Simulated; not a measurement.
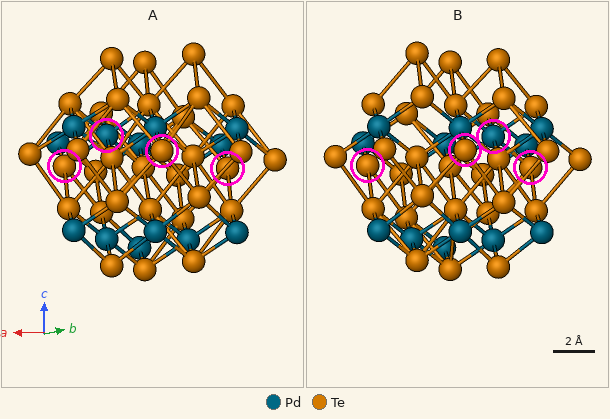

The two relaxed end points of a path for a defect cell of composition Te16Pd7 with a Pd vacancy (23 atoms in the cell). Style: ball-and-stick. Shown: the atoms within 6.2 Å of the middle of the path, from a free direction. The atoms that move most are ringed. Bonds to atoms that aren't drawn are left out.

These are results of DFT, PAW plane waves, PBE, not measurements.

Set-up: plane-wave cutoff 420 eV; k-point mesh 2 × 2 × 2; Fermi-Dirac smearing 0.1 eV; 3 movable images; climbing image; force threshold 0.1 eV/Å; iteration limit 40.

Start:
```
CELL_PARAMETERS angstrom
4.03828 6.99451 0.00000
-4.03828 6.99451 0.00000
0.00000 0.00000 10.26213
ATOMIC_POSITIONS crystal
Pd 0.00003 0.00006 0.99995
Te 0.16276 0.17336 0.13123
Te 0.33279 0.33477 0.36609
Te 0.17108 0.17432 0.63670
Te 0.34186 0.31625 0.84610
Pd 0.00000 0.50006 0.00001
Te 0.16989 0.66037 0.12939
Te 0.34534 0.82579 0.36336
Pd 0.00015 0.49997 0.50002
Te 0.15134 0.69756 0.61879
Te 0.33606 0.82672 0.86874
Pd 0.50011 0.00001 0.00003
Te 0.66408 0.17344 0.13127
Te 0.84877 0.30257 0.38122
Pd 0.50013 0.00001 0.50003
Te 0.65468 0.17445 0.63672
Te 0.83020 0.33976 0.87052
Pd 0.50004 0.50003 0.99994
Te 0.65816 0.68373 0.15393
Te 0.82908 0.82555 0.36328
Pd 0.50009 0.50012 0.50005
Te 0.66758 0.66529 0.63401
Te 0.83735 0.82668 0.86871
```

End:
```
CELL_PARAMETERS angstrom
4.03828 6.99451 0.00000
-4.03828 6.99451 0.00000
0.00000 0.00000 10.26213
ATOMIC_POSITIONS crystal
Pd 0.00033 0.99979 0.00003
Te 0.16263 0.16955 0.13046
Te 0.33488 0.33019 0.36844
Te 0.16337 0.16848 0.63348
Te 0.33106 0.33812 0.86982
Pd 0.00042 0.49978 0.99999
Te 0.16595 0.66951 0.15602
Te 0.33140 0.83075 0.36550
Pd 0.99995 0.49993 0.49970
Te 0.16684 0.66613 0.63396
Te 0.33224 0.83026 0.86940
Pd 0.50037 0.99984 0.99996
Te 0.66831 0.16944 0.13061
Te 0.83322 0.33365 0.36535
Pd 0.00012 0.99989 0.49970
Te 0.66901 0.16907 0.63400
Te 0.83482 0.33002 0.84380
Pd 0.50046 0.49973 0.99988
Te 0.66964 0.66147 0.13006
Te 0.83702 0.83124 0.36582
Pd 0.50003 0.49986 0.49970
Te 0.66535 0.66929 0.63117
Te 0.83809 0.83003 0.86951
```

Q: Predict the minimum-energy path and its barrier.

A: The energy climbs by 1.84 eV to image 3 and then falls by 1.83 eV, so the end point sits at +0.02 eV. A Pd atom travels furthest, 4.04 Å from end to end, along −a, on a path that bends up to 1.46 Å away from the straight line. At the highest image its nearest neighbour (Te) is 2.53 Å away, against 2.70 Å at the start, and the surrounding atoms stand up to 1.03 Å off the mean of their end positions. The band converged in 29 iterations. The largest component of the band force went from 27 to 0.062 eV/Å. The climbing image converged on the top of the path. Its curvatures weren't checked. The force threshold of 0.1 eV/Å is loose, so the barrier is approximate.

Energies of the converged images:

```json
{"image": "0", "path (Å)": "0.00", "E (eV)": "0.000"}
{"image": "1", "path (Å)": "1.51", "E (eV)": "1.548"}
{"image": "2", "path (Å)": "3.02", "E (eV)": "1.672"}
{"image": "3", "path (Å)": "4.54", "E (eV)": "1.844"}
{"image": "4", "path (Å)": "6.86", "E (eV)": "0.018"}
```

The geometry at the top of the path:

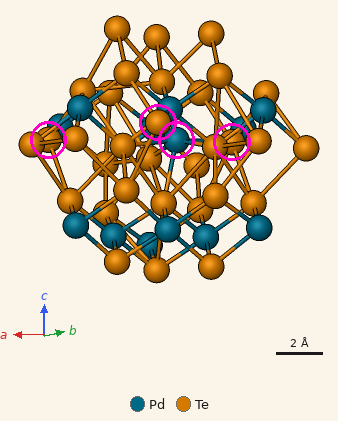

Limits of the set-up: the k-point mesh may be coarse for a cell with partly filled bands; the periodic images lie only 8.1 Å apart, so the values are limited by the cell's size.

Cost: 29 min on 4 threads of Intel(R) Xeon(R) Platinum 8488C (Sapphire Rapids) (shared host), peak memory 4.7 GiB.
